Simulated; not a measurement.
# Energy of Li₂O along a shift of atoms along one path

System: Li₂O (3 atoms in the cell).
Method: DFT PBE, scalar-relativistic, plane waves, PAW, no spin polarisation.

The 8 runs differ only in the geometry, by a shift of atoms along one path in a fixed cell. The shift s is measured from run 5: O3 moves along the Cartesian direction (0.00, 0.00, 1.00). The structure derives from an entry of the Crystallography Open Database.

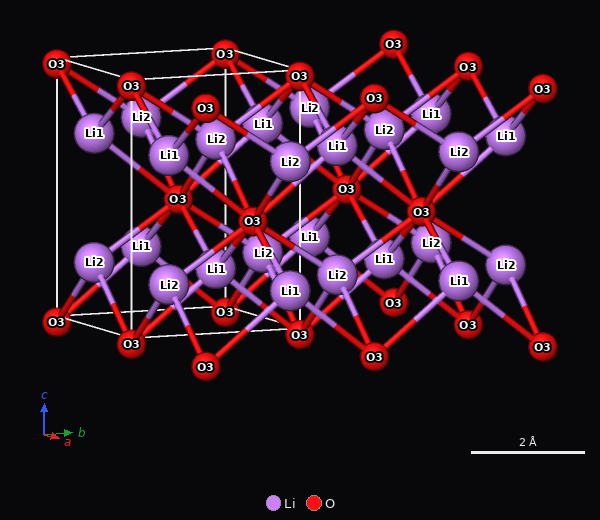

Figure 1. The structure of run 5 (ball-and-stick view of the cell 2 times as large as that of the calculation, set on its symmetry axes, repeated 2 × 2 × 1, seen slightly off an axis; atoms are numbered from 1 in the order of the input). An atom can appear more than once, as a periodic image.

## Input of run 5
```yaml
crystal:
  lattice:
    - [0.0, 2.3095, 2.3095]
    - [2.3095, 0.0, 2.3095]
    - [2.3095, 2.3095, 0.0]
  atoms:
    - { symbol: Li, position: [0.25, 0.25, 0.25] }
    - { symbol: Li, position: [0.75, 0.75, 0.75] }
    - { symbol: O, position: [0.0243559212, 0.0243559212, -0.0243559212] }
basis:
  ecutwfc: 420
kpoints:
  mp_grid: { grid: [8, 8, 8] }
hamiltonian:
  xc: pbe
scf:
  occupations: { method: gaussian, width: 0.05 }
output:
  forces: true
  stress: true
  eigenvalues: true
```

Command:
```bash
dft run input.yaml --threads 1 --pin off --max-ram 2560MiB --backend cpu --events-out ev --progress --plain --runs-dir out
```

Run 4 differs from it as follows:
```diff
-    - { symbol: O, position: [0.0243559212, 0.0243559212, -0.0243559212] }
+    - { symbol: O, position: [0.0162372808, 0.0162372808, -0.0162372808] }
```

## Results, with one run withheld

| run | shift s of O3 (Å) | free energy per atom, from the lowest run given (meV) | pressure (GPa) | gap on the mesh (eV) | force along the path (eV/Å) |
| --- | --- | --- | --- | --- | --- |
| 1 | −0.4125 | 71.62 | 4.82 | 4.77 | 1.421 |
| 2 | −0.2625 | 17.34 | 1.51 | 4.93 | 0.736 |
| 3 | −0.0750 | 0.00 | 0.44 | 4.99 | −0.186 |
| 4 | −0.0375 | ? | ? | ? | ? |
| 5 | 0.0000 | 9.27 | 1.01 | 4.96 | −0.555 |
| 6 | 0.0750 | 27.66 | 2.14 | 4.90 | −0.915 |
| 7 | 0.1125 | 40.19 | 2.91 | 4.86 | −1.089 |
| 8 | 0.1500 | 54.87 | 3.80 | 4.82 | −1.258 |

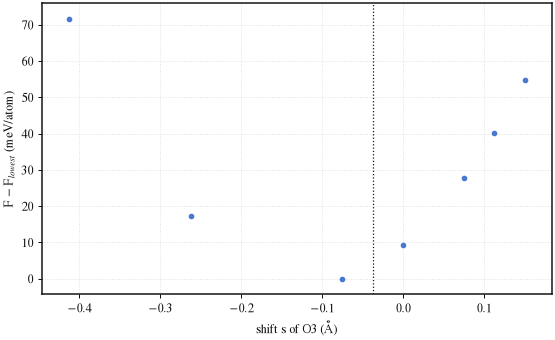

Figure 2. Free energy per atom of the runs given; the dotted line marks run 4.

What should run 4 give?

A cubic polynomial in the coordinate, fitted to the 7 runs given, misses them by at most 0.16 meV per atom. With x = s + 0.0589, it reads F = 1.3438 + 86.625 x + 811.88 x² + 13.121 x³ (meV per atom). At run 4 it gives 3.57 meV per atom, and the run itself gives 3.48. The slope of the fit gives a force −dF/ds of −0.364 eV/Å along the path (summed over the atoms that move), and the printed forces give −0.371 eV/Å. The fit has its minimum at s = −0.1123 Å. The gap on the mesh lies between 4.77 eV (run 1) and 4.99 eV (run 3); run 4 has 4.98 eV. These are gaps of this functional on this mesh, which can miss the band edges; they aren't the measured gap.

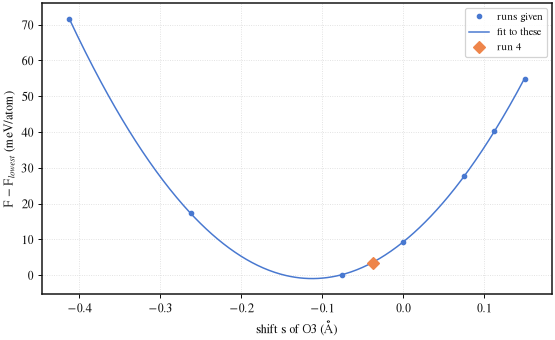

Figure 3. The fit and the withheld run.

## Output, shortened to warnings, some set-up lines, iterations and results (run 4)
```
Basis set: ecut = 420 eV, 531 PW (Γ), exchange–correlation on 48×48×48 points (8 copies of the dense FFT grid, shifted against one another)
Symmetry: 8 space group operations
k-points: 59 of 512 (time reversal used)
Initial density: superposition of atomic densities (neutral atoms: chi_scale 0, normalization atom), corrected by the library's trained network
[...]
SCF iter   1: F=—  HF=-979.848770 eV  |F-HF|=—  |Δ(HF+E_count)|=         —  Δρ=5.35e-4  dr2=1.41e-5  ethr=1.77e-3  ⟨swp⟩=5.2  Hψ=3320  notcnv=0
SCF iter   2: F=—  HF=-979.848762 eV  |F-HF|=—  |Δ(HF+E_count)|=   7.68e-6  Δρ=5.68e-4  dr2=6.08e-5  ethr=1.17e-7  ⟨swp⟩=2.7  Hψ=1394  notcnv=0
SCF iter   3: F=—  HF=-979.848770 eV  |F-HF|=—  |Δ(HF+E_count)|=   7.88e-6  Δρ=2.65e-4  dr2=1.29e-5  ethr=1.17e-7  ⟨swp⟩=2.1  Hψ=790  notcnv=0
SCF iter   4: F=—  HF=-979.848779 eV  |F-HF|=—  |Δ(HF+E_count)|=   8.43e-6  Δρ=4.23e-5  dr2=2.24e-7  ethr=1.08e-7  ⟨swp⟩=2.1  Hψ=786  notcnv=0
SCF iter   5: F=-979.848779 eV  HF=-979.848779 eV  |F-HF|=1.73e-8  |Δ(HF+E_count)|=  9.95e-11  Δρ=1.11e-5  dr2=2.29e-8  ethr=1.87e-9  ⟨swp⟩=2.0  Hψ=781  notcnv=0
SCF iter   6: F=-979.848779 eV  HF=-979.848779 eV  |F-HF|=2.08e-9  |Δ(HF+E_count)|=   4.22e-9  Δρ=3.68e-6  dr2=2.66e-9  ethr=1.91e-10  ⟨swp⟩=2.0  Hψ=1658  notcnv=0
SCF 1 converged in 6 iterations: F = -979.848779 eV  dr2 = 2.66e-9
SCF converged after 6 iterations
Free energy (F): -979.848779 eV
Harris-Foulkes:  -979.848779 eV  (|F-HF|=2.08e-9)
Internal energy: -979.848779 eV  (E = F + TS)
E sigma→0 (E₀):  -979.848779 eV
Fermi energy:    5.427491 eV
--- Per-component energies (eV) ---
  E_band       = -173.679732
  E_kinetic    = 222.732633
  E_local      = -568.546129  (includes V_loc(G=0)·N_el)
  E_nonlocal   = -18.070356
  E_hartree    = 188.085828
  E_xc         = -97.576665
  E_vxc        = -124.876014  (∫ρ·V_xc dr)
  E_paw        = -200.231087  (= ΣΔE_a)
  E_vpaw       = -61.093084  (= ΣTr[D̂ρ^β])
  E_aug_tail   = 0.002582  (compensation charges beyond the density's cutoff)
  E_ewald      = -506.245586
  E_smearing   = -0.000000  (= −TS)
  E_closure    = 0.000000  (closes the sum)
  Σ components = -979.848779   (vs F -979.848779, Δ=0.00e0)
--- Forces (eV/Å), atoms counted from 1 ---
  atom   1  Li     0.00000000    -0.00000000     0.18548195
  atom   2  Li     0.00000000    -0.00000000     0.18548195
  atom   3  O     -0.00000000     0.00000000    -0.37095815
  max |Σ_I F_I| component: 5.75e-6 eV/Å
--- Stress (GPa, compression-positive) ---
        0.731607       0.000000       0.000000
        0.000000       0.731607       0.000000
        0.000000      -0.000000       0.509327
  P = ⅓ Tr σ = 0.6575 GPa (6.575 kbar)
```

Timing: 8 timed runs behind this (PBE single point; inputs of 3 atoms) took 2.3 to 2.4 s of wall time each (median 2.4 s), on one thread of Arm Neoverse N1. The hosts were shared with other jobs. The program was a development build.
